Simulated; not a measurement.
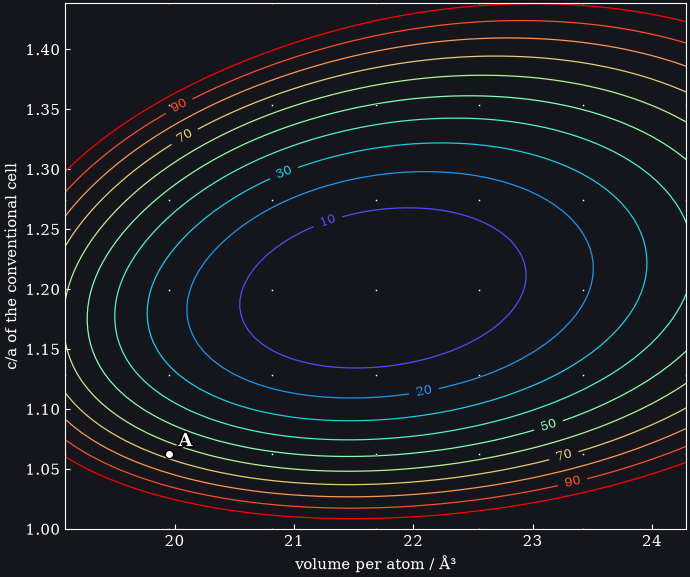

BaAlGeH (P3m1, No. 156; 4 atoms in the cell). The energy is mapped over volume and the cell's shape. Coordinates scanned: (1) volume per atom; (2) c/a of the conventional cell. Nothing is relaxed (fractional coordinates fixed). Grid: 7 × 7 points. Points are written as (first, second). Energies are in meV/atom, from the lowest grid point. These are results of an electronic-structure code, DFT PBE, scalar-relativistic, plane waves, PAW, not measurements. Settings: cutoff 520 eV, k-mesh 9×9×6 in the order of the run's cell vectors, gaussian smearing 0.05 eV, no spin polarisation.

Drawn: contour lines labelled in meV/atom (none above 100), dots at the grid points, the point A. Between grid points the surface is interpolated.

Which way does the force act at A, and how strong is it?

Answer. A, at (19.95 Å³, 1.062), is not a stationary point. The computed force is 26 meV/atom for each Å³ towards larger values of volume per atom and 760 meV/atom for each unit towards larger values of c/a of the conventional cell.

The run behind this (4 atoms in its input) took 11 min (wall time) on one thread of Arm Neoverse V2. The command was `dft run input.yaml --threads 1 --pin off --max-ram 2048MiB --backend cpu --events-out ev --progress --plain --runs-dir out`. The host was shared, and the program was a development build.
